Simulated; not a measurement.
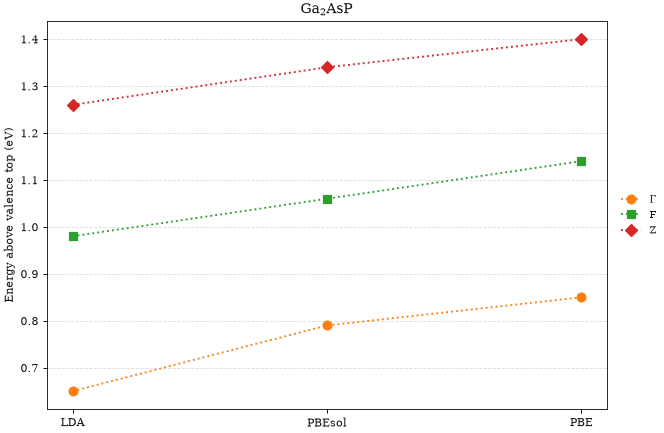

Lowest conduction level at each named k point, counted from the valence-band top at Γ, by several methods on one cell of Ga$_{2}$AsP, space group R3m, 4 atoms in the primitive cell, volume scaled by a factor 1.02; a = 3.956 Å, c = 19.379 Å (hexagonal axes). All runs are without spin-orbit coupling and carry no moments. In reduced coordinates of the cell that was run, F is (0.5, 0.5, 0) and Z is (0.5, 0.5, 0.5).

| method | program | Γ (eV) | F (eV) | Z (eV) |
| --- | --- | --- | --- | --- |
| LDA | unnamed code | 0.65 | 0.98 | 1.26 |
| PBEsol | unnamed code | 0.79 | 1.06 | 1.34 |
| PBE | unnamed code | 0.85 | 1.14 | 1.40 |

Q: One method is left out: r2SCAN. Predict its row. It was run as: r2SCAN, built-in PAW, 8×8×8 k mesh, 500 eV cutoff, Fermi-Dirac smearing of 0.05 eV.

A: A meta-GGA of this kind opens the gap over the LDA and GGA values shown, the highest of which is 0.85 eV (PBE) at Γ. r2SCAN gives 1.33 eV at Γ, 1.49 eV at F and 1.77 eV at Z, which is +0.48 eV from PBE at Γ.

Q: Does r2SCAN shift these levels rigidly from PBE?

A: The shifts are +0.48 eV at Γ, +0.35 eV at F and +0.37 eV at Z, and at points that aren't plotted +0.29 eV (L): over the named points that both runs hold, a spread of 0.19 eV on a mean of 0.37 eV, so one shift doesn't describe them.

Q: How do the methods rank at Γ?

A: From low to high: LDA 0.65, PBEsol 0.79, PBE 0.85, r2SCAN 1.33 eV.

Settings. LDA: built-in PAW, 8×8×8 k mesh, 420 eV cutoff, Fermi-Dirac smearing of 0.05 eV. PBEsol: built-in PAW, 8×8×8 k mesh, 420 eV cutoff, Fermi-Dirac smearing of 0.05 eV. PBE: built-in PAW, 8×8×8 k mesh, 420 eV cutoff, Fermi-Dirac smearing of 0.05 eV.

Spin-orbit coupling is left out, which matters for As. LDA, GGA and most meta-GGA functionals understate gaps. The cell comes from a database of computed structures, and whether it is the stable form of this composition wasn't checked. LDA, PBEsol and r2SCAN: the PAW data sets were made with another functional. In reduced coordinates of the cell that was run, L is (0.5, 0, 0).

Wall-clock times with 4 atoms in the input: PBE single point, 8.5 s; LDA single point, 8.8 s; PBEsol single point, 9.3 s; r2SCAN single point, 18 s. They ran on one thread of Intel Xeon at 2.3 GHz. Launch command: `dft run input.yaml --threads 1 --pin off --max-ram 3584MiB --backend cpu --events-out ev --progress --plain --runs-dir out`. This isn't a like-for-like benchmark. The hosts were shared with other jobs. The program was a development build.
